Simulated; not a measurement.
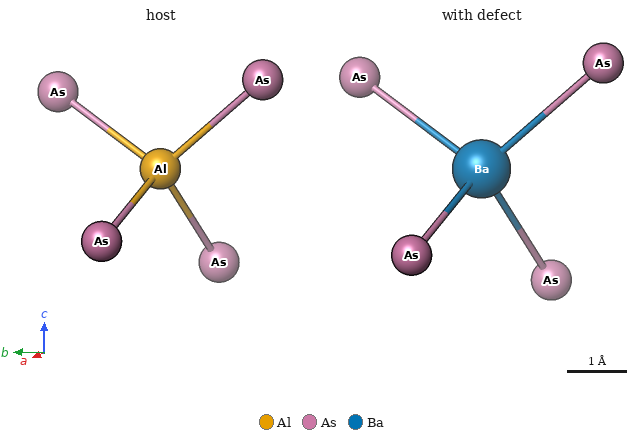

Left: perfect AlAs. Right: the same region with one point defect, after relaxing the atoms in a supercell of 54 sites. Style: ball-and-stick. Shown: the atoms within 3.3 Å of one point, from a free direction.

Method: DFT, PBE, plane-wave PAW, default files, scalar-relativistic. Set-up: plane-wave cutoff 420 eV; k-point mesh 2 × 2 × 2; occupations fermi dirac; smearing width 0.01 eV; no spin polarisation. A uniform background neutralises the charged cell. The axes drawn are those of the host's conventional cell.

Q: What kind of defect was made?

A: An aluminium atom is replaced by barium.

The charge state of the cell is −1.

Q: What does the relaxation do around it?

A: In the host the Al atom has 4 As at 2.45 Å; the Ba atom ends with 4 As at 2.92 Å. Of the host's atoms, an arsenic atom moves furthest from its site, by 0.46 Å. Relaxing the atoms from the host's sites lowers the energy by 4.78 eV.

Limits of the set-up: the cell is charged, on a uniform background, and energies carry no finite-size correction.

Run time: a run of the calculation behind this (54 atoms in its input) took 2 min (wall time) on 4 threads of Arm Neoverse V2, with a peak memory of 5.5 GiB. The machine was shared with other jobs. The program was a development build.
